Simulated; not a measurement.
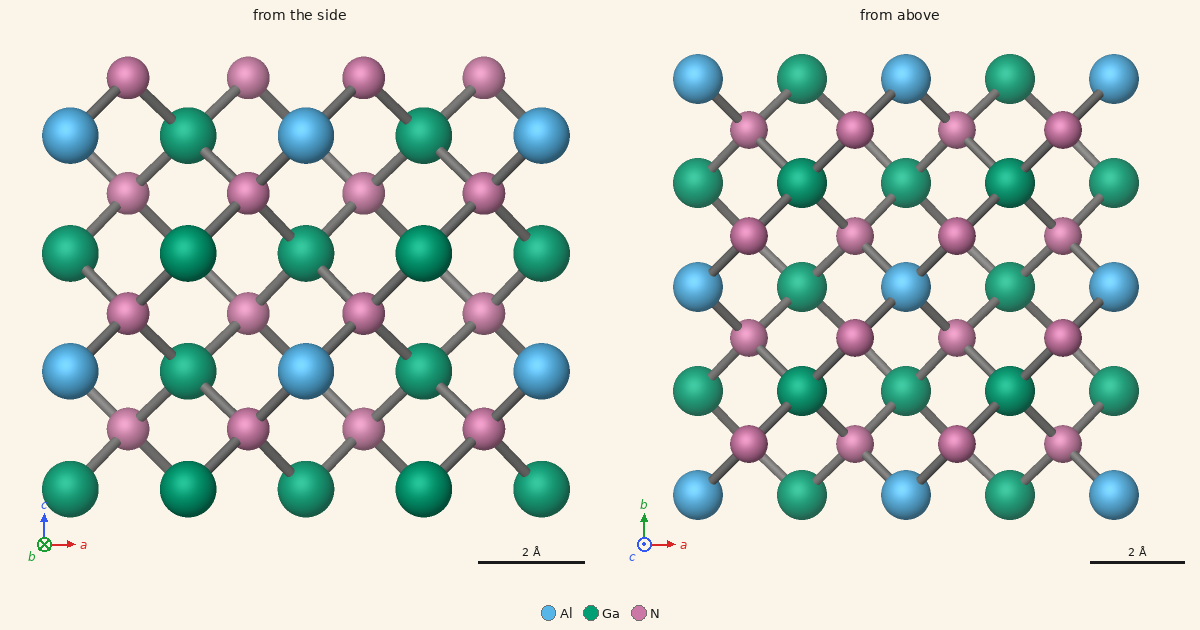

A ball-and-stick picture of a periodic slab, seen from the side and from above. The surface normal points up in side views; the vacuum is left out. 2×2 cells are drawn in the plane, with atoms at the edges repeated.

The cell holds 2 Al, 6 Ga, 8 N.

> Are the two faces alike, and what ends them?

The top face ends in N, the bottom face in Ga. The faces differ, so the slab can carry a dipole.

> What is the slab's thickness, atom centre to atom centre?

About 8 Å from the lowest to the highest atom.

> Write the layer sequence, upper face first.

Eight planes: N / AlGa / N / Ga / N / AlGa / N / Ga.

> What is bonded to what?

Al is coordinated by four N in a tetrahedral arrangement at about 1.9 Å. The contacts within bonding distance build AlGa3N4 layers parallel to the surface.

Origin of the cell: a structure listed in the Materials Project. The crystal was then opened or pressed together across a cut. It was the input of a calculation with the program.

At this level of theory the run's own cell isn't at rest (forces up to 2.2 eV/Å), so its distances can differ from those at equilibrium, the more so the softer the solid.

Timing: the PBEsol single point behind this (16 atoms in its input) took 47 s on 2 threads of Arm Neoverse V1, with a peak memory of 0.74 GiB. The command was `dft run input.yaml --threads 2 --pin off --max-ram 5120MiB --backend cpu --events-out ev --progress --plain --runs-dir out`. The host was shared, so the time is rough. The program was a development build.
